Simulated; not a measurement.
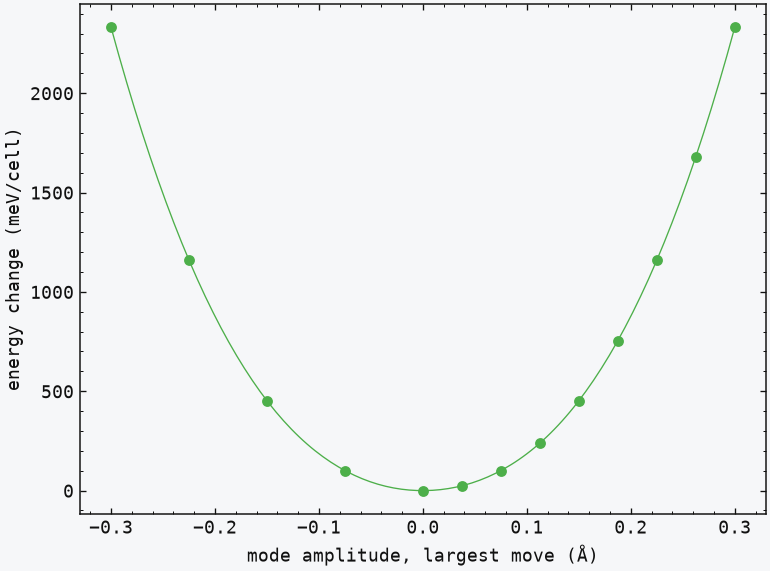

Computed with an electronic-structure code: a normal mode of the cell frozen into a crystal at growing amplitude, by plane-wave density functional theory with PAW datasets, free energies less that of the undisturbed cell; scalar-relativistic. Level: r2SCAN, no spin polarisation.

- wave cutoff: 500 eV
- k mesh: 12×12×12
- occupations: Gaussian
- smearing width: 0.15 eV
- k shift: (0, 0, 0) (mesh steps)
- start: relaxed

Structure:
```xyz
6
Lattice="-3.0841 3.0841 2.5247 3.0841 -3.0841 2.5247 3.0841 3.0841 -2.5247" Properties=species:S:1:pos:R:3 pbc="T T T"
Ta    2.0751    1.0090    2.5247
Ta   -1.0090    2.0751    2.5247
Ta    1.0090    2.0751    0.0000
Ta    4.0931    1.0090    0.0000
Si    0.0000    0.0000    1.2624
Si    0.0000    0.0000    3.7871
```

Displacement pattern for amplitude 1 (x, y, z for each atom, in the order of the cell):
```json
{"atom": "Ta1", "x": "-0.71", "y": "-0.71", "z": "0.00"}
{"atom": "Ta2", "x": "0.71", "y": "-0.71", "z": "0.00"}
{"atom": "Ta3", "x": "0.71", "y": "0.71", "z": "0.00"}
{"atom": "Ta4", "x": "-0.71", "y": "0.71", "z": "0.00"}
{"atom": "Si5", "x": "0.00", "y": "0.00", "z": "-0.80"}
{"atom": "Si6", "x": "0.00", "y": "0.00", "z": "0.80"}
```

Energy change against mode amplitude for Ta₂Si, space group I4/mcm (No. 140).

The points at mode amplitude −0.225, −0.075, 0.15 and 0.3 follow from computed ones by symmetry.

The energy rises on both sides of the starting structure, which is therefore the lowest of these points. The energy change is 2330.5 meV/cell at mode amplitude −0.3000 Å and 2330.5 meV/cell at 0.3000 Å; the lowest computed point is at mode amplitude 0.0000 Å (0.0 meV/cell). The phonon wavenumber is 110 cm⁻¹.

Cost: 9 of the runs behind this (r2SCAN single point; inputs of 6 atoms) took 22 to 87 s of wall time each (median 24 s), on 1 to 2 threads of Arm Neoverse V1 or virtual AMD Turin (Zen 5). Launch command of the longest: `dft run input.yaml --threads 1 --pin off --max-ram 2560MiB --backend cpu --events-out ev --progress --plain --runs-dir out`. The hosts were shared, and the program was a development build.
